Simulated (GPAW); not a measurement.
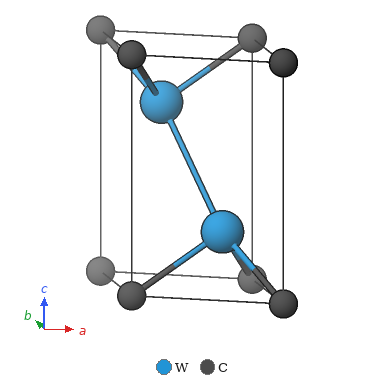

System: W₂C, space group P-3m1 (No. 164). The picture shows the conventional cell.

Structure:
```cif
data_structure
_symmetry_space_group_name_H-M 'P 1'
_symmetry_Int_Tables_number 1
_cell_length_a 3.0700
_cell_length_b 3.0700
_cell_length_c 4.6784
_cell_angle_alpha 90.000
_cell_angle_beta 90.000
_cell_angle_gamma 120.000
_cell_volume 38.19
loop_
_atom_site_label
_atom_site_type_symbol
_atom_site_fract_x
_atom_site_fract_y
_atom_site_fract_z
_atom_site_occupancy
W1 W 0.66667 0.33333 0.25367 1
W2 W 0.33333 0.66667 0.74633 1
C1 C 0.00000 0.00000 0.00000 1
```

Method: PAW DFT in plane waves, on a grid or in atomic orbitals, no spin polarisation; energies at scaled volumes of the given cell, shape and fractions fixed, counted from the fit's minimum, third-order Birch-Murnaghan fit (GPAW 26.7.0). Level: PBE.

k mesh 10×10×6; occupations Fermi–Dirac; smearing width 0.05 eV; potentials GPAW PAW data sets (gpaw data 1.2.1); wave cutoff 800 eV; program settings basis pw.

Describe the result: the energy and pressure against volume. The volume takes the values 11.97, 12.22, 12.47, 12.73, 12.98, 13.24, 13.49 Å³/atom.

A third-order Birch–Murnaghan fit gives V0 = 12.66 Å³/atom, B0 = 337 GPa and B′ = 4.3. The energy is 44.26 meV/atom at volume 11.97 Å³/atom and 51.44 meV/atom at 13.49 Å³/atom; the lowest computed point is at volume 12.73 Å³/atom (0.39 meV/atom), in a single well. The pressure falls from 21.32 GPa at volume 11.97 Å³/atom to −18.82 GPa at 13.49 Å³/atom, and changes sign near 12.66 Å³/atom.

| volume (Å³/atom) | energy (meV/atom) | pressure (GPa) |
| --- | --- | --- |
| 11.97 | 44.26 | 21.32 |
| 12.22 | 17.11 | 12.72 |
| 12.47 | 2.93 | 5.00 |
| 12.73 | 0.39 | −1.94 |
| 12.98 | 8.32 | −8.18 |
| 13.24 | 25.66 | −13.78 |
| 13.49 | 51.44 | −18.82 |

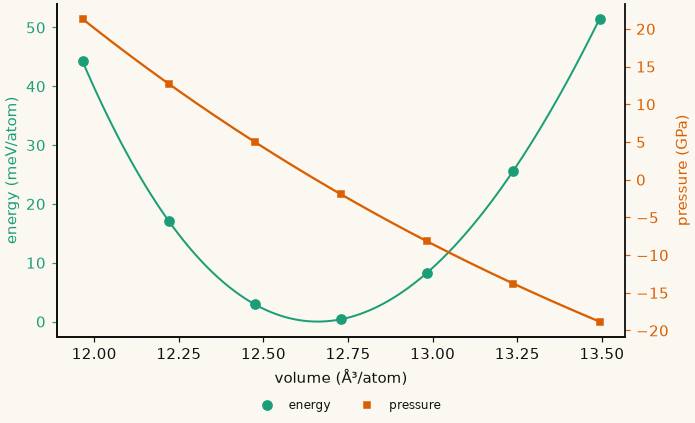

Caveats: shape and atomic fractions are frozen while scaling, which makes layered, chain and framework solids too stiff.

Cost: a run of the PBE equation of state behind this (3 atoms in its input) needed 15 min of wall time on one thread of Arm Neoverse N1. The host was shared, so the time is rough.
